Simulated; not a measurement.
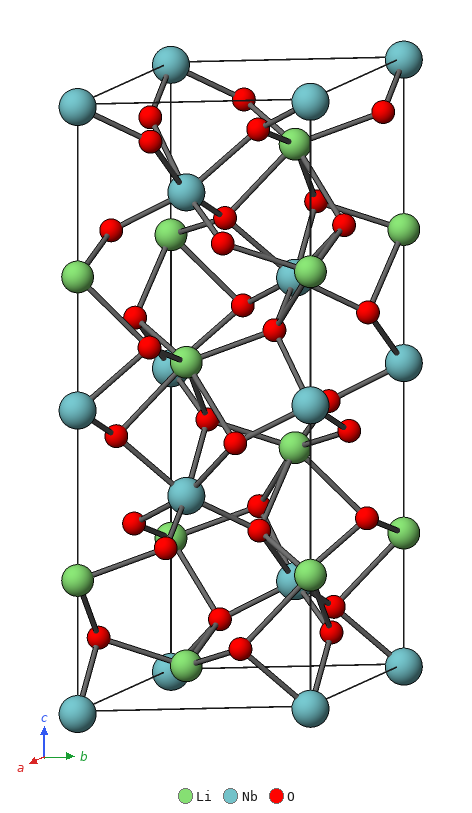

Shown here is a ball-and-stick view of the crystal, taken slightly off an axis. One conventional unit cell is outlined, and atoms on its boundary appear in each equivalent place.

Cell dimensions are a = 5.223 Å, b = 5.223 Å, c = 13.795 Å, α = 90.00°, β = 90.00°, γ = 120.00°.

The composition is LiNbO₃.

Q: Lattice type?

A: Rhombohedral (trigonal R) lattice; the crystal system is trigonal.

Q: How is Li coordinated?

A: Six O at about 2.1 to 2.3 Å.

Q: To which atoms is each O bonded?

A: Two Li and two Nb (about 2.1 to 2.3 Å to Li, 1.9 to 2.1 Å to Nb).

Source of the structure: a measured structure from the Crystallography Open Database. The atoms were relaxed in a fixed cell with DFT PBE, scalar-relativistic, plane waves, PAW.

Run time: the PBE relaxation behind this (10 atoms in its input) took 47 s (wall time) on 2 threads of AMD EPYC 7R43 (Zen 3), with a peak memory of 0.52 GiB. The host was shared, so the time is rough. The program was a development build.
